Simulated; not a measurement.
The cell of AgBiSe2 in space group R-3m. Source of the atomic positions: a calculation's input that goes back to an entry of the Crystallography Open Database (an earlier step may have relaxed or displaced it).

```xyz
12
Lattice="4.1646 0.0000 0.0000 -2.0823 3.6067 0.0000 0.0000 0.0000 19.7925" Properties=species:S:1:pos:R:3 pbc="T T T"
Ag    0.0000    0.0000    0.0000
Bi    0.0000    2.4045    3.2988
Se    2.0823    1.2022    1.4515
Se    0.0000    0.0000    5.1461
Ag    2.0823    1.2022    6.5975
Bi    0.0000    0.0000    9.8963
Se    0.0000    2.4045    8.0490
Se    2.0823    1.2022   11.7436
Ag    0.0000    2.4045   13.1950
Bi    2.0823    1.2022   16.4938
Se    0.0000    0.0000   14.6465
Se    0.0000    2.4045   18.3411
```

Bond valence s = exp((R0 − d)/b), R0 fitted to published crystal structures with b = 0.37 Å; R0 in Å: Ag+–Se 2.187; Bi3+–Se 2.679.

Calculate the bond-valence sums (anions within 5 Å).

```json
{"site": "Ag1", "x, y, z": "0.000, 0.000, 0.000", "formal valence": "+1", "bond-valence sum": "1.12", "difference": "0.12"}
{"site": "Bi1", "x, y, z": "0.333, 0.667, 0.167", "formal valence": "+3", "bond-valence sum": "2.32", "difference": "-0.68"}
{"site": "Se1", "x, y, z": "0.667, 0.333, 0.073", "formal valence": "−2", "bond-valence sum": "1.72", "difference": "-0.28"}
```

The global instability index (root mean square of the differences over all atoms) is 0.40 v.u.: above 0.2, which by the usual rule of thumb marks a strained structure, or a parameter that doesn't suit the bond. The cell was not relaxed for this table, and a volume that is off by a few per cent shifts all sums together.

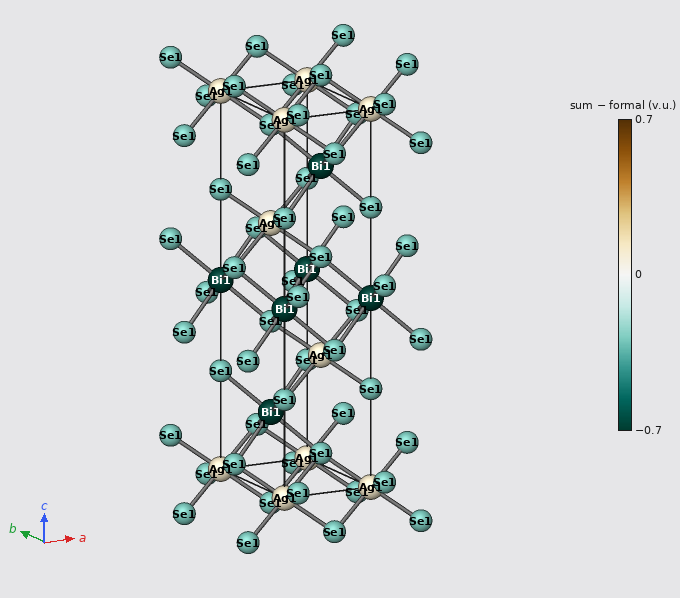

Atoms coloured by sum less the size of the formal valence, view from a free direction.

Time and hardware: the r2SCAN single point behind this (4 atoms in its input) took 31 s on 2 threads (processor not recorded). The program was a development build.
